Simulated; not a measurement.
One cell, run at 5 values of the plane-wave cutoff (density cutoff scaled with it).
ScAl (Pm-3m, 2 atoms in the cell); DFT PBEsol, scalar-relativistic, plane waves, PAW; 12×12×12 k-mesh, Fermi–Dirac smearing of 0.15 eV.
ΔE is the free energy less its value at the largest setting, 600 eV.
Dashed lines or grey bands mark the tolerance: 1 meV/atom.
Values: 100 eV, 300 eV, 350 eV, 420 eV and 600 eV.

How do the results converge (to 1 meV/atom)?

Answer. The free energy is within 1 meV/atom of the largest setting's value from 420 eV on. It is off by 33000 meV/atom at 100 eV, 30 meV/atom at 300 eV and 4.4 meV/atom at 350 eV (always above it). The smaller bases give higher energies, which fall towards the limit as the basis grows.

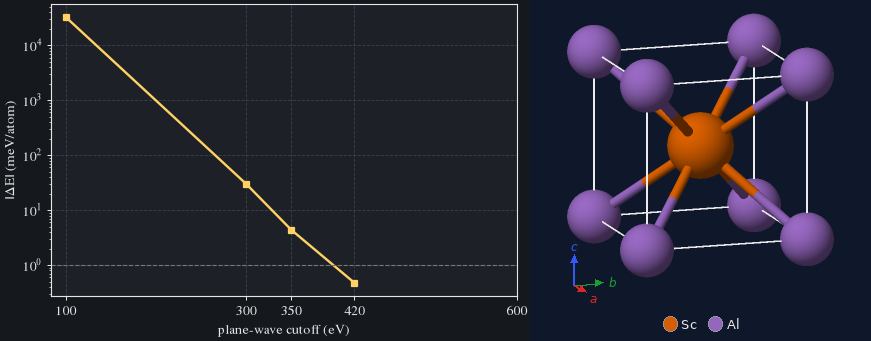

Beside the plot: the structure in its conventional cell.

Time and hardware: 5 timed runs behind this (PBEsol elastic-constant; inputs of 2 atoms) needed 6 to 36 s of wall time each (median 18 s), on one thread of Arm Neoverse V2. The hosts were shared, so the times are rough. The program was a development build.
